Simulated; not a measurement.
**CoSi: 6 runs along one coordinate**

System: CoSi (P2₁3, 8 atoms in the cell).
Method: DFT PBEsol, scalar-relativistic, plane waves, PAW, no spin polarisation.

The 6 runs differ only in the geometry, by a shift of atoms along one path in a fixed cell. The shift s is measured from run 4: Co2 moves along the Cartesian direction (−0.58, −0.58, 0.58), and Co1, Co3, Co4, Si5, Si6, Si7 and Si8 with it in fixed proportion. The structure derives from an entry of the Crystallography Open Database.

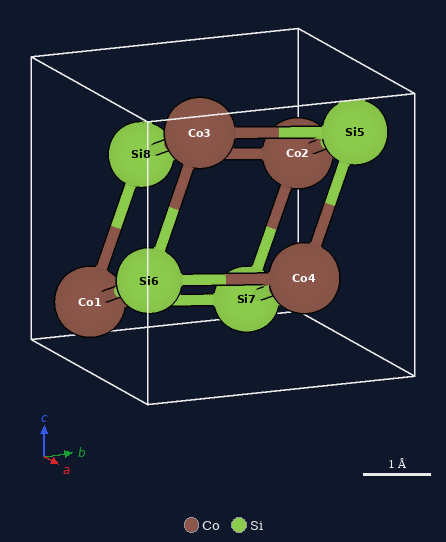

Figure 1. The structure of run 4 (ball-and-stick view of the cell of the calculation, seen slightly off an axis; atoms are numbered from 1 in the order of the input). An atom can appear more than once, as a periodic image.

### Input of run 4
```yaml
crystal:
  lattice:
    - [4.3858255181, 0.0, 0.0]
    - [0.0, 4.3858255181, 0.0]
    - [0.0, 0.0, 4.3858255181]
  atoms:
    - { symbol: Co, position: [0.1535430791, 0.1535430791, 0.1535430791] }
    - { symbol: Co, position: [0.3464569209, 0.8464569209, 0.6535430791] }
    - { symbol: Co, position: [0.6535430791, 0.3464569209, 0.8464569209] }
    - { symbol: Co, position: [0.8464569209, 0.6535430791, 0.3464569209] }
    - { symbol: Si, position: [0.8439158986, 0.8439158986, 0.8439158986] }
    - { symbol: Si, position: [0.6560841014, 0.1560841014, 0.3439158986] }
    - { symbol: Si, position: [0.3439158986, 0.6560841014, 0.1560841014] }
    - { symbol: Si, position: [0.1560841014, 0.3439158986, 0.6560841014] }
basis:
  ecutwfc: 420
kpoints:
  mp_grid: { grid: [10, 10, 10] }
hamiltonian:
  xc: pbesol
scf:
  occupations: { method: gaussian, width: 0.15 }
output:
  forces: true
  stress: true
  eigenvalues: true
```

Command:
```bash
dft run input.yaml --threads 2 --pin off --max-ram 5120MiB --backend cpu --events-out ev --progress --plain --runs-dir out
```

Lattice vectors (Å) and fractional positions of run 4:
```
   4.385826    0.000000    0.000000
   0.000000    4.385826    0.000000
   0.000000    0.000000    4.385826
Co  0.153543  0.153543  0.153543
Co  0.346457  0.846457  0.653543
Co  0.653543  0.346457  0.846457
Co  0.846457  0.653543  0.346457
Si  0.843916  0.843916  0.843916
Si  0.656084  0.156084  0.343916
Si  0.343916  0.656084  0.156084
Si  0.156084  0.343916  0.656084
```

Run 5 differs from it as follows:
```diff
-    - { symbol: Co, position: [0.1535430791, 0.1535430791, 0.1535430791] }
-    - { symbol: Co, position: [0.3464569209, 0.8464569209, 0.6535430791] }
-    - { symbol: Co, position: [0.6535430791, 0.3464569209, 0.8464569209] }
-    - { symbol: Co, position: [0.8464569209, 0.6535430791, 0.3464569209] }
-    - { symbol: Si, position: [0.8439158986, 0.8439158986, 0.8439158986] }
-    - { symbol: Si, position: [0.6560841014, 0.1560841014, 0.3439158986] }
-    - { symbol: Si, position: [0.3439158986, 0.6560841014, 0.1560841014] }
-    - { symbol: Si, position: [0.1560841014, 0.3439158986, 0.6560841014] }
+    - { symbol: Co, position: [0.1574922805, 0.1574922805, 0.1574922805] }
+    - { symbol: Co, position: [0.3425077195, 0.8425077195, 0.6574922805] }
+    - { symbol: Co, position: [0.6574922805, 0.3425077195, 0.8425077195] }
+    - { symbol: Co, position: [0.8425077195, 0.6574922805, 0.3425077195] }
+    - { symbol: Si, position: [0.844209423, 0.844209423, 0.844209423] }
+    - { symbol: Si, position: [0.655790577, 0.155790577, 0.344209423] }
+    - { symbol: Si, position: [0.344209423, 0.655790577, 0.155790577] }
+    - { symbol: Si, position: [0.155790577, 0.344209423, 0.655790577] }
```

### Results, with one run withheld

```tsv
run	shift s of Co2 (Å)	free energy per atom, from the lowest run given (meV)	pressure (GPa)	force along the path (eV/Å)
1	−0.1800	27.88	4.17	3.993
2	−0.1200	5.52	1.55	1.994
3	−0.0300	0.00	−0.37	−1.085
4	0.0000	6.23	−0.43	−2.252
5	0.0300	?	?	?
6	0.0450	24.27	0.05	−4.206
```

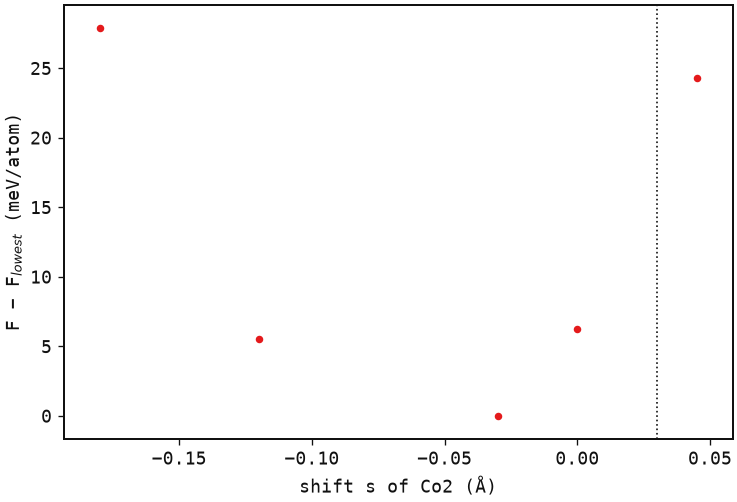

Figure 2. Free energy per atom of the runs given; the dotted line marks run 5.

Estimate the energy of run 5 from the others.

A cubic polynomial in the coordinate, fitted to the 5 runs given, misses them by at most 0.07 meV per atom. With x = s + 0.0570, it reads F = −2.1571 + 15.455 x + 2261.7 x² + 1228.2 x³ (meV per atom). At run 5 it gives 17.12 meV per atom, and the run itself gives 17.02. The slope of the fit gives a force −dF/ds of −3.495 eV/Å along the path (summed over the atoms that move), and the printed forces give −3.525 eV/Å. The fit has its minimum at s = −0.0604 Å.

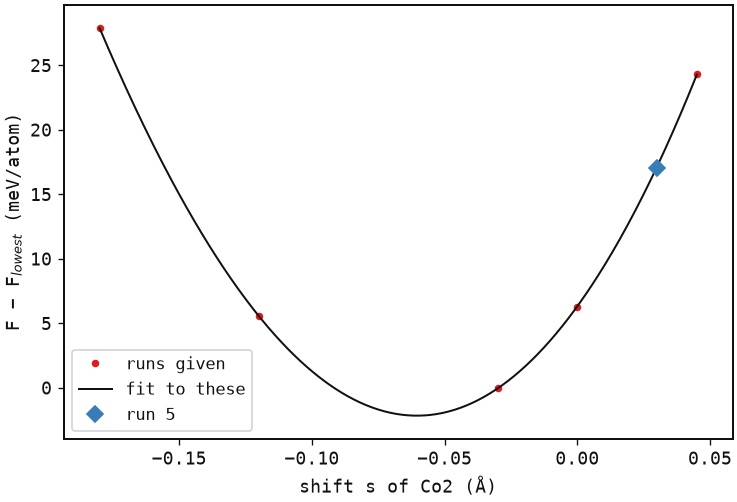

Figure 3. The fit and the withheld run.

### Output, shortened to warnings, some set-up lines, iterations and results (run 5)
```
Basis set: ecut = 420 eV, 1647 PW (Γ), exchange–correlation on 60×60×60 points (8 copies of the dense FFT grid, shifted against one another)
Symmetry: 12 space group operations
k-points: 76 of 1000 (time reversal used)
Initial density: superposition of atomic densities (neutral atoms: chi_scale 0, normalization atom), corrected by the library's trained network
[...]
SCF iter   1: F=—  HF=-22863.645329 eV  |F-HF|=—  |Δ(HF+E_count)|=         —  Δρ=1.48e-2  dr2=8.57e-2  ethr=1.77e-3  ⟨swp⟩=6.7  Hψ=15085  notcnv=0  defer=9
SCF iter   2: F=—  HF=-22863.630040 eV  |F-HF|=—  |Δ(HF+E_count)|=   1.53e-2  Δρ=4.73e-3  dr2=8.43e-3  ethr=1.02e-4  ⟨swp⟩=2.9  Hψ=6681  notcnv=0  defer=16
SCF iter   3: F=—  HF=-22863.628975 eV  |F-HF|=—  |Δ(HF+E_count)|=   1.07e-3  Δρ=8.12e-4  dr2=1.72e-4  ethr=1.00e-5  ⟨swp⟩=2.1  Hψ=4997  notcnv=0  defer=16
SCF iter   4: F=—  HF=-22863.628957 eV  |F-HF|=—  |Δ(HF+E_count)|=   1.75e-5  Δρ=2.01e-4  dr2=1.59e-5  ethr=2.04e-7  ⟨swp⟩=2.0  Hψ=5433  notcnv=0  defer=16
SCF iter   5: F=—  HF=-22863.628912 eV  |F-HF|=—  |Δ(HF+E_count)|=   4.51e-5  Δρ=1.60e-4  dr2=1.48e-5  ethr=1.89e-8  ⟨swp⟩=2.2  Hψ=6908  notcnv=0  defer=16
SCF iter   6: F=—  HF=-22863.628910 eV  |F-HF|=—  |Δ(HF+E_count)|=   1.81e-6  Δρ=4.39e-5  dr2=1.38e-6  ethr=1.76e-8  ⟨swp⟩=1.4  Hψ=3938  notcnv=0  defer=16
SCF iter   7: F=-22863.628910 eV  HF=-22863.628910 eV  |F-HF|=6.04e-9  |Δ(HF+E_count)|=   1.79e-7  Δρ=7.57e-6  dr2=2.64e-8  ethr=1.19e-10  ⟨swp⟩=8.0  Hψ=17773  notcnv=0
SCF 1 converged in 7 iterations: F = -22863.628910 eV  dr2 = 2.64e-8
SCF converged after 7 iterations
Free energy (F): -22863.628910 eV
Harris-Foulkes:  -22863.628910 eV  (|F-HF|=6.04e-9)
Internal energy: -22863.614040 eV  (E = F + TS)
E sigma→0 (E₀):  -22863.621475 eV
Entropy (-TS):   -0.014870 eV (-1.859 meV/atom)
Fermi energy:    17.118308 eV
--- Per-component energies (eV) ---
  E_band       = -907.095813
  E_kinetic    = 2019.663569
  E_local      = -14007.313351  (includes V_loc(G=0)·N_el)
  E_nonlocal   = 1928.649759
  E_hartree    = 6077.140222
  E_xc         = -866.218978
  E_vxc        = -1027.385717  (∫ρ·V_xc dr)
  E_paw        = -7934.548596  (= ΣΔE_a)
  E_vpaw       = -1975.003256  (= ΣTr[D̂ρ^β])
  E_aug_tail   = 0.000301  (compensation charges beyond the density's cutoff)
  E_ewald      = -10081.866886
  E_core_change = 0.879920  (= ΣΔE_core)
  E_smearing   = -0.014870  (= −TS)
  E_closure    = 0.000000  (closes the sum)
  Σ components = -22863.628910   (vs F -22863.628910, Δ=0.00e0)
--- Forces (eV/Å), atoms counted from 1 ---
  atom   1  Co    -0.50395893    -0.50395893    -0.50395893
  atom   2  Co     0.50395893     0.50395893    -0.50395893
  atom   3  Co    -0.50395893     0.50395893     0.50395893
  atom   4  Co     0.50395893    -0.50395893     0.50395893
  atom   5  Si    -0.06584743    -0.06584743    -0.06584743
  atom   6  Si     0.06584743     0.06584743    -0.06584743
  atom   7  Si    -0.06584743     0.06584743     0.06584743
  atom   8  Si     0.06584743    -0.06584743     0.06584743
  max |Σ_I F_I| component: 5.55e-17 eV/Å
--- Stress (GPa, compression-positive) ---
       -0.189725      -0.000000       0.000000
       -0.000000      -0.189725       0.000000
        0.000000      -0.000000      -0.189725
  P = ⅓ Tr σ = -0.1897 GPa (-1.897 kbar)
```

Notes: The run has no spin polarisation, so a magnetic state may lie lower.

Cost: 6 timed runs behind this (PBEsol single point; inputs of 8 atoms) took 15 to 18 s of wall time each (median 16 s), on 2 threads of Arm Neoverse V2. The hosts were shared, and the program was a development build.
